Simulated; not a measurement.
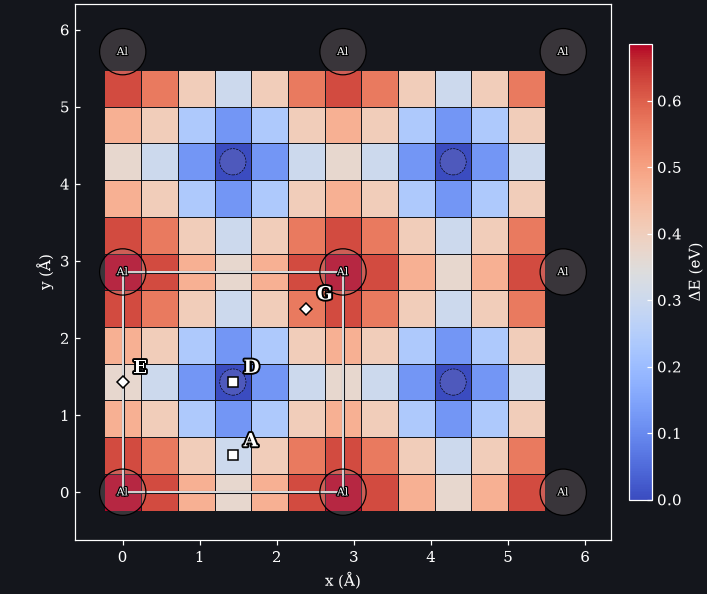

Li on an Al(100) slab cut from the Fm-3m phase, its upper half relaxed before the scan (12 atoms of substrate and one adsorbate in a 2 × 2 cell). Li is moved over the surface cell; relaxed at each place: the height of the adsorbate's atoms; substrate rigid; the origin of the map has the adsorbate above Al9. Places are given modulo a cell vector. The map is drawn in real space over the plane of the surface. Grid: 6 × 6 points; 10 points were computed and 26 follow by symmetry. Places are given in fractions of the 1 × 1 surface cell. All energies are given in eV relative to the lowest grid point. Theory: DFT PBE, scalar-relativistic, plane waves, PAW. Settings: cutoff 420 eV, k-mesh 5×5×1, gaussian smearing 0.1 eV, no spin polarisation.

The picture shows one coloured cell a grid point, labelled circles for the atoms of the top layer and small ones for the second layer, the outline of one cell of the 2 × 2 shown, lettered points.

Q: Is G the lowest point of the computed grid?

A: No. G lies 0.56 eV above the lowest grid point, which is at a fourfold hollow over a second-layer Al atom, (3/6, 3/6) of the cell vectors.

Q: Rank the lettered points by energy, lowest first.

A: D (0.00 eV), A (0.30 eV), E (0.37 eV), G (0.56 eV).

Q: What kind of point is each of D, E, G: minimum, saddle, maximum or slope?

A: D: minimum; E: saddle point; G: on a slope. (In these two coordinates alone; a stationary point may lie a little off the grid point.)

PAW datasets: the set soft_1.

Cost: the run behind this (13 atoms in its input) took 5.3 min of wall time on 4 threads of Arm Neoverse N1. Launch command: `dft run input.yaml --threads 4 --pin off --max-ram 12288MiB --backend cpu --events-out ev --progress --plain --runs-dir out`. The host was shared with other jobs. The program was a development build.
